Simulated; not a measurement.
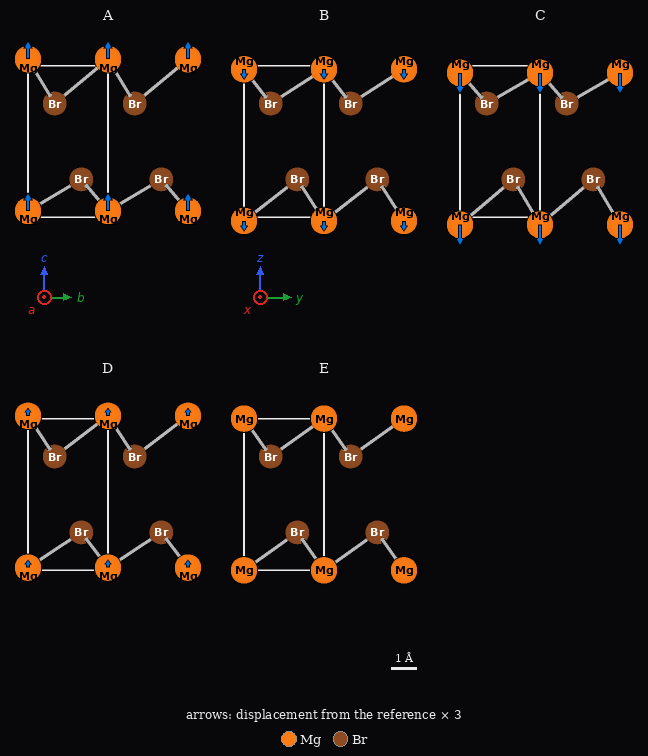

Energy scan for solid MgBr2 (P-3m1), in which the whole Mg sublattice is shifted rigidly, along Cartesian [0 0 1], all else fixed. The picture is a ball-and-stick view of the cell of the calculation, repeated 2 × 2 × 1 with one cell outlined, seen along the a axis. Blue arrows: displacements from the reference.

The calculation used an electronic-structure code, DFT r2SCAN, scalar-relativistic, plane waves, PAW. (plane-wave cutoff 500 eV; k-point mesh 6 × 6 × 4; occupations gaussian; smearing width 0.05 eV; no spin polarisation). Energies (free energies at the smearing named) are counted from the cell as listed in its source, which wasn't relaxed.

### Order these geometries by energy, lowest first.

Lowest first: E (the displacement 0.00 Å, 0 meV/cell), D (the displacement 0.1125 Å, 43 meV/cell), B (the displacement −0.15 Å, 76 meV/cell), A (the displacement 0.2625 Å, 232 meV/cell), C (the displacement −0.30 Å, 301 meV/cell). Over the whole scan: of the computed points the lowest is at the displacement 0.00 Å, 0 meV/cell. The end points stand at 301 meV/cell (−0.30 Å) and 301 meV/cell (0.30 Å). A fit over the points gives a curvature at zero of about 6.8 eV/Å² per cell. The well is symmetric. At the highest point the shortest interatomic distance is 2.54 Å, against 2.70 Å in the reference. The distortion takes the space group from P-3m1 to P3m1.

Limits of the set-up: without a dispersion correction the spacing of layers or molecules that only dispersion holds together is unreliable.

Time and hardware: 8 of the runs behind this (r2SCAN single point; inputs of 3 atoms) took 5.1 to 8.9 s of wall time each (median 6.2 s), on one thread of Arm Neoverse V2. Launch command: `dft run input.yaml --threads 1 --pin off --max-ram 2560MiB --backend cpu --events-out ev --progress --plain --runs-dir out`. The hosts were shared, and the program was a development build.
